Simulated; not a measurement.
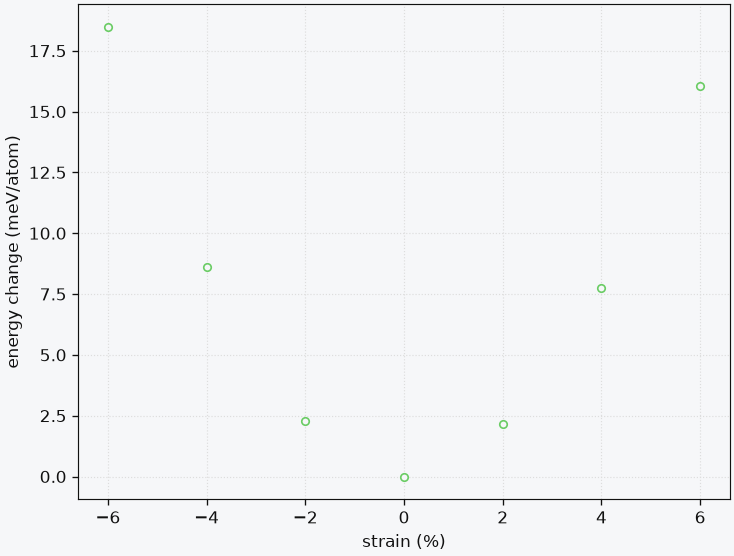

Computed with an electronic-structure code: energy, stress and cell of a relaxed crystal along a series of strains, atoms and what the cell freedom names relaxed within the symmetry; plane waves with PAW datasets, Γ-centred k mesh; energies extrapolated to zero smearing. Level: PBEsol, no spin polarisation.

```csv
setting,value
wave cutoff,420 eV
k mesh,18×18×14
occupations,Gaussian
smearing width,0.1 eV
strain kind,uniaxial along a
cell freedom,"lengths b and c free, angles held"
```

Cell as given: a = 2.868 Å, b = 2.868 Å, c = 4.056 Å, α = 90.00°, β = 90.00°, γ = 90.00°; 2 atoms.

Energy change against strain for Ti, space group Fm-3m (No. 225).

The energy rises on both sides of the starting structure, which is therefore the lowest of these points. The energy change is 18.48 meV/atom at strain −6 % and 16.07 meV/atom at 6 %; the lowest computed point is at strain 0 % (0.00 meV/atom), in a single well. The solid is metallic at every point.

Wall time of the runs with 2 atoms in the input: PBEsol single point, 4.1 s on one thread of AMD EPYC 9R45 (Zen 5); PBEsol cell relaxation (6 runs), 65 s to 2 min each on one thread of Intel Xeon 6975P-C (Granite Rapids). Each time covers all that its run computed. The hosts were shared with other jobs. The program was a development build.
